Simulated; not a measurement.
Crystal: ScI₃, coordinates from a relaxation with the program, DFT PBEsol, scalar-relativistic, plane waves, PAW.

```xyz
8
Lattice="10.6838 0.0000 0.0000 -5.3419 9.2524 0.0000 0.0000 0.0000 3.7467" Properties=species:S:1:pos:R:3 pbc="T T T"
Sc    0.0000    6.1683    2.8100
Sc    5.3419    3.0841    0.9367
I     0.0000    3.9789    0.9367
I     1.8961    7.2630    0.9367
I    -1.8961    7.2630    0.9367
I     5.3419    5.2735    2.8100
I     3.4458    1.9895    2.8100
I     7.2379    1.9895    2.8100
```

### What does its first Brillouin zone look like, and which path through it is standard?

It has a primitive hexagonal lattice (hP; extended symbol hP2). The zone is a hexagonal prism in its combinatorial type: 8 faces (6 with 4 edges, 2 with 6 edges), 18 edges, 12 vertices. Path: Γ–M–K–Γ–A–L–H–A | L–M | H–K.

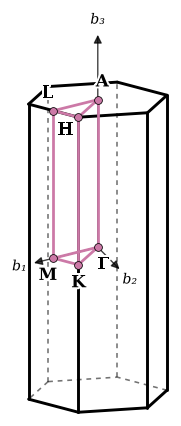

Labels and path follow the convention of Hinuma et al. (2017), as computed by seekpath; the arrows show the directions of the reciprocal primitive vectors b₁, b₂, b₃, in which coordinates are given; lengths include the factor 2π.

```json
{"point": "Γ", "k₁": "0", "k₂": "0", "k₃": "0", "length of k (1/Å)": "0.000"}
{"point": "A", "k₁": "0", "k₂": "0", "k₃": "1/2", "length of k (1/Å)": "0.839"}
{"point": "K", "k₁": "1/3", "k₂": "1/3", "k₃": "0", "length of k (1/Å)": "0.392"}
{"point": "H", "k₁": "1/3", "k₂": "1/3", "k₃": "1/2", "length of k (1/Å)": "0.926"}
{"point": "M", "k₁": "1/2", "k₂": "0", "k₃": "0", "length of k (1/Å)": "0.340"}
{"point": "L", "k₁": "1/2", "k₂": "0", "k₃": "1/2", "length of k (1/Å)": "0.905"}
```

Time and hardware: the PBEsol cell relaxation behind this (8 atoms in its input) needed 37 s on 4 threads of Intel Xeon Platinum 8559C (Emerald Rapids), with a peak memory of 1.2 GiB. Launch command: `dft run input.yaml --threads 4 --pin off --max-ram 9216MiB --backend cpu --events-out ev --progress --plain --runs-dir out`. The host was shared, and the program was a development build.
